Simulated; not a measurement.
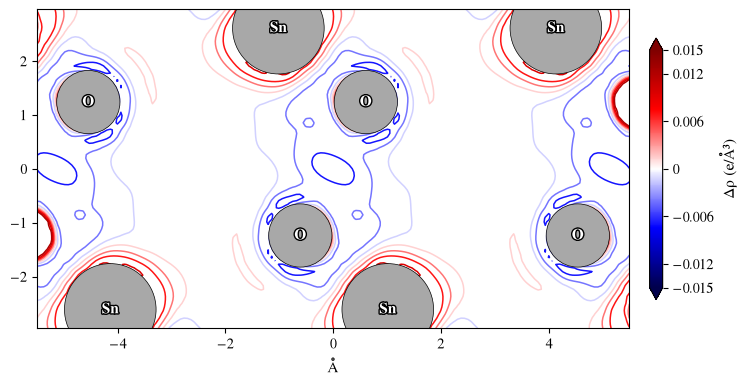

SnO2. Difference of the valence pseudo-densities of two functionals at the same geometry, on the (101̄) plane of the calculation cell: B3LYP less PBE0.

Space group R-3m; a cell that goes back to a database of computed crystals (as listed there, or changed since), not necessarily the ambient phase.

Both computed with an electronic-structure code (plane waves, PAW), on the same k-point mesh. Grey discs cover the atomic cores.

```
Sn O
1.0
     3.23419    0.00000    0.00000
    -1.61709    0.93363    4.80059
     1.61709   -2.80089    0.00000
Sn O
1 2
Direct
  0.50000 0.50000 0.50000
  0.76283 0.28849 0.76283
  0.23717 0.71151 0.23717
```

Where does the change of functional move the electrons?

Answer. Against PBE0, B3LYP gives less density around O (−0.006 e/Å³ on average at 0.7 Å from the nucleus).

Of two timed runs behind this (inputs of 3 atoms), the shorter needed 37 s of wall time and the longer 41 s, on one NVIDIA H100 GPU, with 2 threads of AMD EPYC 7R13 (Zen 3). The hosts were shared, so the times are rough. The program was a development build.
